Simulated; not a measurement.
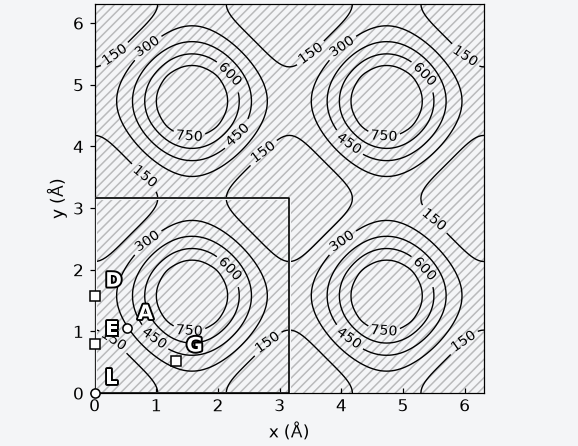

TiAl (Pm-3m, No. 221; 6 atoms in the cell). Gamma surface: rigid slide across a plane, one fault a cell; the plane is (1 0 0) of the conventional cell, and the faces at the cut hold Al and Ti. Places are given modulo a cell vector. The map is drawn in real space over the plane of the slide. Nothing is relaxed (rigid halves, spacing across the cut fixed). Grid: 12 × 12 points; 25 points were computed and 110 follow by symmetry. At 9 points there is no value (left out of the scan, as a rule where atoms come close). Energies: meV/Å², counted from the lowest grid point. The calculation used DFT PBEsol, scalar-relativistic, plane waves, PAW. Settings: cutoff 520 eV, k-mesh 14×14×5 in the order of the run's cell vectors, gaussian smearing 0.15 eV, no spin polarisation.

Drawn: contour lines labelled in meV/Å² (none above 900), the outline of one cell of the 2 × 2 shown, hatched blanks where no value was computed, lettered points. Between grid points the surface is interpolated.

**What kind of point is each of A, D, E, G, L: minimum, saddle, maximum or slope?**

A: on a slope; D: saddle point; E: on a slope; G: on a slope; L: minimum. (In these two coordinates alone; a stationary point may lie a little off the grid point.)

**Rank the lettered points by energy, lowest first.**

L (0 meV/Å²), E (98 meV/Å²), D (219 meV/Å²), A (289 meV/Å²), G (363 meV/Å²).

PAW datasets: the set soft_1.

The run behind this (6 atoms in its input) took 31 min on 2 threads of Arm Neoverse V1. The command was `dft run input.yaml --threads 2 --pin off --max-ram 4096MiB --backend cpu --events-out ev --progress --plain --runs-dir out`. The host was shared, and the program was a development build.
